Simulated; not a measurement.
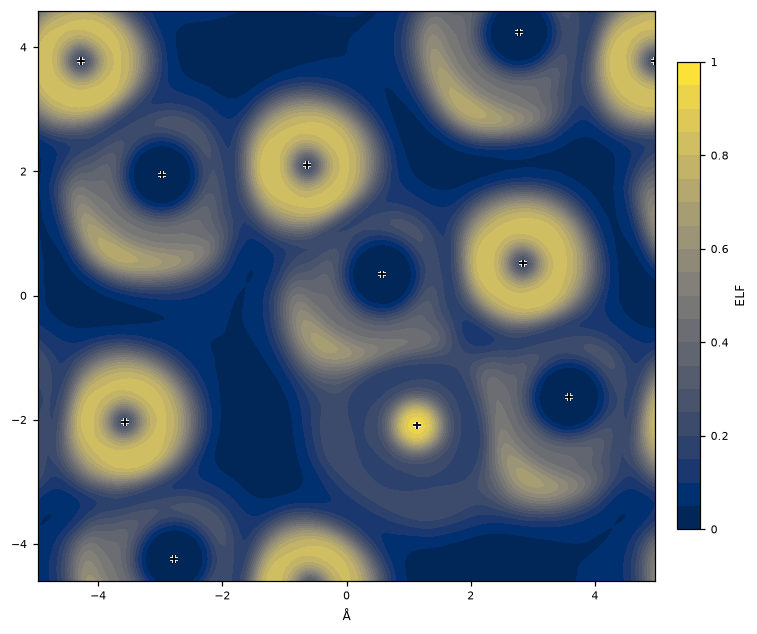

The electron localisation function on a plane through atoms (crosses mark nuclei in the plane).

The calculation used DFT PBE, scalar-relativistic, plane waves, PAW.

Candidates:
A. CuSn16O16 (cell with a defect), a = 9.25 Å, b = 9.25 Å, c = 9.25 Å, α = 107.47°, β = 107.47°, γ = 113.56°. The program warned that a starting moment wasn't kept; spin-polarised, but the moments vanished.
B. TiAl2, a = 3.93 Å, b = 12.15 Å, c = 4.01 Å, α = 90.00°, β = 90.00°, γ = 90.00°. Space group Cmmm; computed without spin polarisation.

Which system is this?

Candidate A: CuSn16O16 on the (001) plane of the calculation cell, which holds Sn, O and Cu. Sn–O (2.13 Å): the ELF peaks at about 0.80 in the valence shell of O, 0.6 Å from its nucleus, and is about 0.25 at the midpoint; no shared electron pair shows on this line. Cu–Sn (2.49 Å): the ELF is about 0.45 at the midpoint.

Timing: of two timed runs behind this (inputs of 6 to 33 atoms), the shorter took 4.3 min of wall time and the longer 6.2 min, on 1 to 4 threads of Intel Xeon 6975P-C (Granite Rapids) or Intel Xeon at 2.5 GHz (Skylake/Cascade Lake). The hosts were shared with other jobs. The program was a development build.
